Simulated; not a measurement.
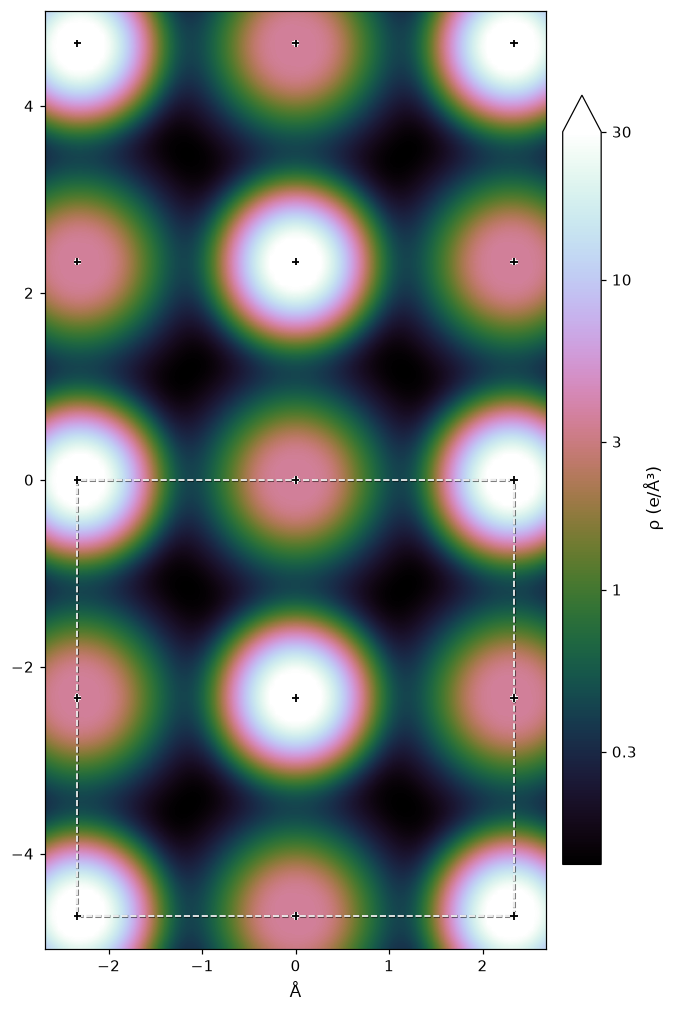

The valence charge density (pseudo) on a plane through atoms (crosses mark nuclei in the plane).

Theory: Kohn-Sham DFT of a periodic cell, HSE06, built-in PAW.

Candidates:
A. GaAs, a = 5.65 Å, b = 5.65 Å, c = 5.65 Å, α = 90.00°, β = 90.00°, γ = 90.00°. Space group F-43m.
B. TiAl, a = 2.80 Å, b = 2.80 Å, c = 4.00 Å, α = 90.00°, β = 90.00°, γ = 90.00°. Space group P4/mmm; computed pressure about 3 GPa in this cell.
C. LuN, a = 4.67 Å, b = 4.67 Å, c = 4.67 Å, α = 90.00°, β = 90.00°, γ = 90.00°. Space group Fm-3m; computed pressure about 12 GPa in this cell.

Q: Which system is this?

A: Candidate C: LuN on the (100) plane of the conventional cell, which holds Lu and N. Lu–N (2.33 Å): ρ at the midpoint is about 0.43 e/Å³.

Run times: 3 timed runs behind this (inputs of 2 atoms) needed 9.1 to 72 s of wall time each, on one NVIDIA H100 GPU, with 2 threads of AMD EPYC 7R13 (Zen 3). The hosts were shared with other jobs. The program was a development build.
